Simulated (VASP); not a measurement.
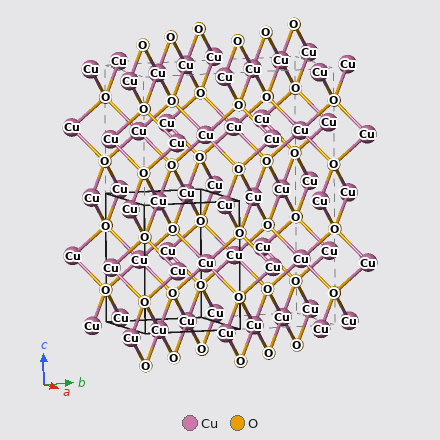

System CuO (space group C2/c, No. 15); source of the atomic positions: the end point of a relaxation with VASP 6.6.1, VASP Kohn-Sham DFT of a periodic cell, PBE, VASP PAW PBE potentials, gw, light.

Bonds are taken as Cu–O below 2.2 Å; no other contact counts. The graph is simplified in the usual way: terminal and isolated atoms are pruned, two-connected atoms become edges.

Q: What kind of net remains, and which atoms are its nodes?

A: A binodal (4,4)-connected, three-periodic net: O is a 4-connected node; Cu is a 4-connected node, in the ratio 1:1.

Q: Which named net is it?

A: It is the pts net, known from cooperite, PtS.

Q: Is the net interpenetrated?

A: It is a single net, without interpenetration.

Q: Give the point symbol of each node (shortest cycle at each angle).

A: O: 4^2.8^4; Cu: 4^2.8^4.

The PBE cell relaxation behind this (4 atoms in its input) took 17 min of wall time on one MPI rank of Intel Xeon 6975P-C (Granite Rapids). Launch command: `mpirun -np 1 vasp_std > vasp.out`. The host was shared with other jobs, which can slow a run.
